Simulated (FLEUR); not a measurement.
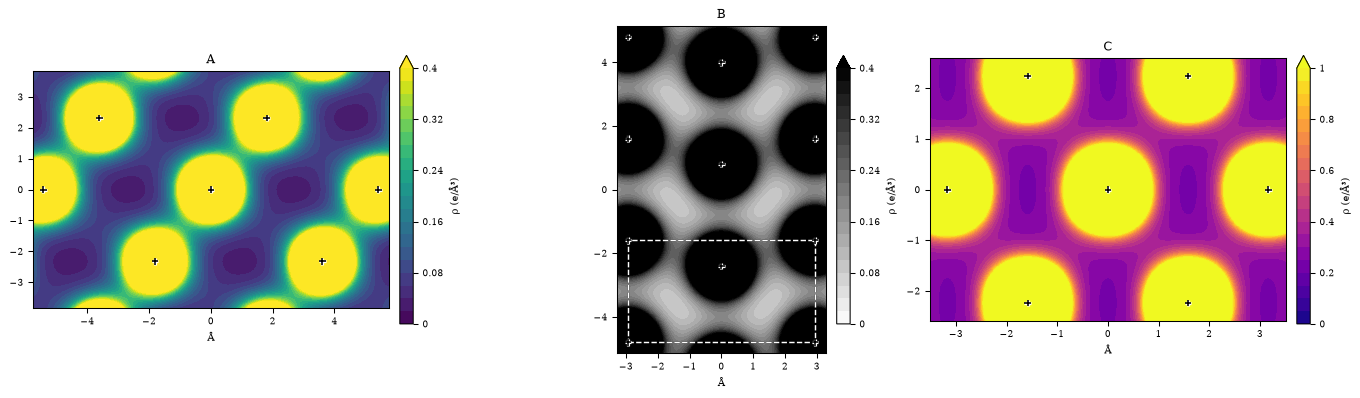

The electron density of 3 systems, each on a plane through atoms (crosses mark nuclei in the plane).

Computed with Kohn-Sham DFT of a periodic cell, PBE, all-electron (FLEUR).

System 1: SbAs, the (110) plane of the conventional cell. Space group R-3m.

```
CELL_PARAMETERS angstrom
4.02550 0.00000 0.00000
-2.01275 3.48619 0.00000
0.00000 0.00000 10.83700
ATOMIC_POSITIONS crystal
Sb 0.33333 0.66667 0.16667
Sb 0.00000 0.00000 0.50000
Sb 0.66667 0.33333 0.83333
As 0.00000 0.00000 0.00000
As 0.66667 0.33333 0.33333
As 0.33333 0.66667 0.66667
```

System 2: Mo, the (101) plane of the conventional cell. Space group Im-3m; a structure from a database of computed crystals, not necessarily the ambient phase.

System 3: Sn, the (010) plane of the conventional cell. Space group I4₁/amd; a structure from a database of computed crystals, not necessarily the ambient phase.

```
Sn
1.0
     5.88028    0.00000    0.00000
     0.00000    5.88028    0.00000
     0.00000    0.00000    3.19860
Sn
4
Direct
  0.00000 0.00000 0.00000
  0.50000 0.50000 0.50000
  0.00000 0.50000 0.25000
  0.50000 0.00000 0.75000
```

Match each panel to its system.

Answer. Panel A is system 1, SbAs: the plane holds Sb and As. Sb–As (2.94 Å): ρ is about 0.28 e/Å³ halfway. Panel B is system 3, Sn: the plane holds Sn. Sn–Sn (3.05 Å): ρ at the midpoint is about 0.24 e/Å³. Panel C is system 2, Mo: the plane holds Mo. Mo–Mo (2.74 Å): the density is about 0.37 e/Å³ at the midpoint.

Timing: 3 timed runs behind this (PBE single point) needed 16 s to 2 min of wall time each, on one thread of Arm Neoverse V2. Launch command: `inpgen -f crystal.txt -profile fastHighL; fleur_MPI`. The hosts were shared with other jobs, which can slow a run.
